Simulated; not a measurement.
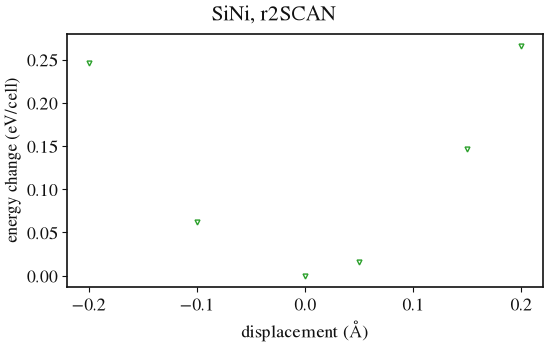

The picture above shows the energy change against displacement for SiNi, space group P2_13 (No. 198).

Starting cell:
```
CELL_PARAMETERS angstrom
4.46481 0.00000 0.00000
0.00000 4.46481 0.00000
0.00000 0.00000 4.46481
ATOMIC_POSITIONS crystal
Si 0.84692 0.84692 0.84692
Si 0.65308 0.15308 0.34692
Si 0.34692 0.65308 0.15308
Si 0.15308 0.34692 0.65308
Ni 0.14873 0.14873 0.14873
Ni 0.35127 0.85127 0.64873
Ni 0.64873 0.35127 0.85127
Ni 0.85127 0.64873 0.35127
```

Computed with an electronic-structure code: one atom of a crystal moved along a line, all else fixed, by plane-wave density functional theory with PAW datasets, free energies less that of the undisturbed cell; scalar-relativistic. Level: r2SCAN, no spin polarisation.

wave cutoff 500 eV; k mesh 10×10×10; occupations Gaussian; smearing width 0.15 eV; k shift (0, 0, 0) (mesh steps); start relaxed; moved atom 1; direction (0.5774, 0.5774, 0.5774) (Cartesian unit vector).

The point at displacement −0.15 Å is left out of the plot. What does the calculation give there?

```
displacement (Å)  energy change (eV/cell)
           -0.15                   0.1385
```

Note: no spin polarisation, a magnetic state may lie lower.

Time and hardware: 7 of the runs behind this (r2SCAN single point; inputs of 8 atoms) needed 29 to 62 s of wall time each (median 53 s), on 2 threads of Intel Xeon 6975P-C (Granite Rapids). Launch command: `dft run input.yaml --threads 2 --pin off --max-ram 5120MiB --backend cpu --events-out ev --progress --plain --runs-dir out`. The hosts were shared, and the program was a development build.
